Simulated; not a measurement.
System: TaSi₂, space group P6_422 (No. 181).

The given structure:
```
CELL_PARAMETERS angstrom
4.77997 0.00000 0.00000
-2.38998 4.13957 0.00000
0.00000 0.00000 6.55476
ATOMIC_POSITIONS crystal
Ta 0.50000 0.00000 0.00000
Ta 0.50000 0.50000 0.66667
Ta 0.00000 0.50000 0.33333
Si 0.15827 0.31655 0.00000
Si 0.84173 0.15827 0.66667
Si 0.68345 0.84173 0.33333
Si 0.84173 0.68345 0.00000
Si 0.15827 0.84173 0.66667
Si 0.31655 0.15827 0.33333
```

How it was computed, with an electronic-structure code: homogeneous strain of a crystal along one Voigt pattern with engineering shear, fractional coordinates fixed, by plane-wave density functional theory with PAW datasets, free energies less that of the undisturbed cell, pressure positive in compression; scalar-relativistic. Level: r2SCAN, no spin polarisation.

wave cutoff 500 eV; k mesh 12×12×6; occupations Gaussian; smearing width 0.15 eV; k shift (0, 0, 0) (mesh steps); start relaxed; strain pattern (1, 0, 0, 0, 0, 0) (xx yy zz yz xz xy with engineering shear).

Describe the result: the energy change, tensile stress summed over the strain pattern and pressure against strain. The strain takes the values −0.060, −0.030, 0.000, 0.015, 0.045, 0.060.

The energy rises on both sides of the starting structure, which is therefore the lowest of these points. The energy change is 73.07 meV/atom at strain −0.060 and 53.91 meV/atom at 0.060; the lowest computed point is at strain 0.000 (0.00 meV/atom), and no other minimum shows. The tensile stress summed over the strain pattern rises from −29.2 GPa at strain −0.060 to 18.4 GPa at 0.060, and changes sign near 0.000. The pressure falls from 13.9 GPa at strain −0.060 to −8.7 GPa at 0.060, and changes sign near 0.000.

| strain | energy change (meV/atom) | tensile stress summed over the strain pattern (GPa) | pressure (GPa) |
| --- | --- | --- | --- |
| −0.060 | 73.07 | −29.2 | 13.9 |
| −0.030 | 16.89 | −13.0 | 6.2 |
| 0.000 | 0.00 | 0.0 | 0.0 |
| 0.015 | 3.85 | 5.5 | −2.6 |
| 0.045 | 31.60 | 14.6 | −6.9 |
| 0.060 | 53.91 | 18.4 | −8.7 |

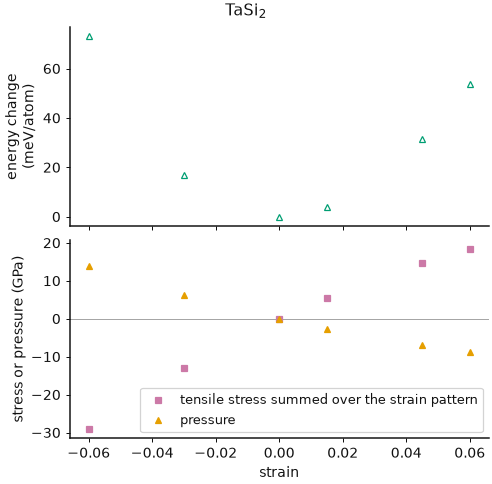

Time and hardware: 6 of the runs behind this (r2SCAN single point; inputs of 9 atoms) needed 41 s to 3.4 min of wall time each (median 2.5 min), on 2 threads of Arm Neoverse N1 or Intel Xeon Platinum 8259CL (Skylake/Cascade Lake). Launch command: `dft run input.yaml --threads 2 --pin off --max-ram 5120MiB --backend cpu --events-out ev --progress --plain --runs-dir out`. The hosts were shared, so the times are rough. The program was a development build.
